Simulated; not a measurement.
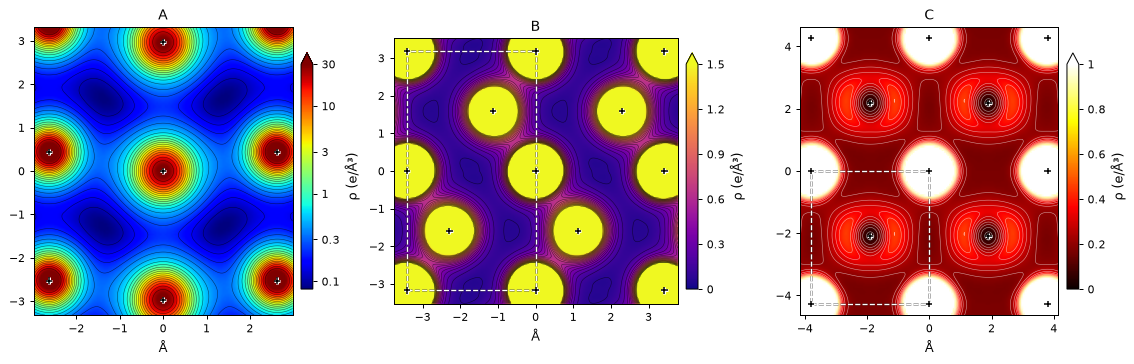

The valence pseudo-density of 3 systems, each on a plane through atoms (crosses mark nuclei in the plane).

Level of theory: Kohn-Sham DFT of a periodic cell, HSE06 form with a typed share of exact exchange, built-in PAW.

System 1: CuO, the (101̄) plane of the conventional cell. Space group C2/c; computed pressure about −3 GPa in this cell.

System 2: GaAs, the (100) plane of the conventional cell. Space group Imm2; a cell that goes back to a database of computed crystals (as listed there, or changed since), not necessarily the ambient phase; computed pressure about −3 GPa in this cell.

```
As Ga
1.0
     4.95610    0.00000    0.00000
     0.00000    5.26341    0.00000
     0.00000    0.00000    2.96967
As Ga
2 2
Cartesian
  0.0000 0.0000 2.8284
  2.4781 2.6317 1.3435
  0.0000 2.6317 0.3031
  2.4781 0.0000 1.7879
```

System 3: TiSi, the (010) plane of the conventional cell. Space group Amm2; a cell that goes back to a database of computed crystals (as listed there, or changed since), not necessarily the ambient phase.

```xyz
4
Lattice="3.7989 0.0000 0.0000 0.0000 3.6134 0.0000 0.0000 0.0000 4.2790" Properties=species:S:1:pos:R:3 pbc="T T T"
Ti    0.0000    0.0000    0.1919
Ti    0.0000    1.8067    2.3313
Si    1.8995    1.8067    0.2424
Si    1.8995    0.0000    2.3819
```

Which map belongs to which system?

Answer. Panel A is system 2, GaAs: the plane holds As and Ga. Ga–As (2.67 Å): ρ at the midpoint is about 0.34 e/Å³. Panel B is system 1, CuO: the plane holds Cu and O. Cu–O (1.95 Å): ρ at the midpoint is about 0.65 e/Å³. Panel C is system 3, TiSi: the plane holds Ti and Si. Ti–Si (2.82 Å): ρ is about 0.23 e/Å³ halfway.

Timing: 3 timed runs behind this (inputs of 2 to 4 atoms) needed 20 to 46 s of wall time each, on 2 threads of Intel Xeon at 2.7 GHz. Launch command: `dft run input.yaml --threads 2 --pin off --max-ram 5632MiB --backend cpu --events-out ev --progress --plain --runs-dir out`. The hosts were shared, and the program was a development build.
